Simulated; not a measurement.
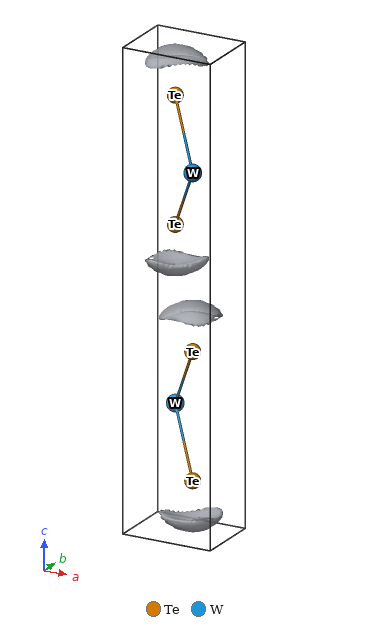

*Te2W. Isosurface of the electron localisation function at 0.7 (grey), seen slightly off an axis. Only the valence region is drawn (cores and ρ < 0.01 e/Å³ removed). Sticks mark near contacts.*

Space group P6₃/mmc; a cell that goes back to a database of computed crystals (as listed there, or changed since), not necessarily the ambient phase.

Level of theory: DFT PBE+D3(BJ), scalar-relativistic, plane waves, PAW.

> Identify the bonds, lone pairs and shells in this picture.

The surface consists of four lobes on Te, pointing away from the bonds (lone pairs), counted in one cell of 6 atoms. Any copies at cell faces, edges or corners count once. Profiles from the grid: Te–W (2.72 Å): the ELF is about 0.60 at the midpoint.

Time and hardware: the PBE+D3(BJ) single point behind this (6 atoms in its input) took 1.9 min (wall time) on one thread of Arm Neoverse V1. The host was shared with other jobs. The program was a development build.
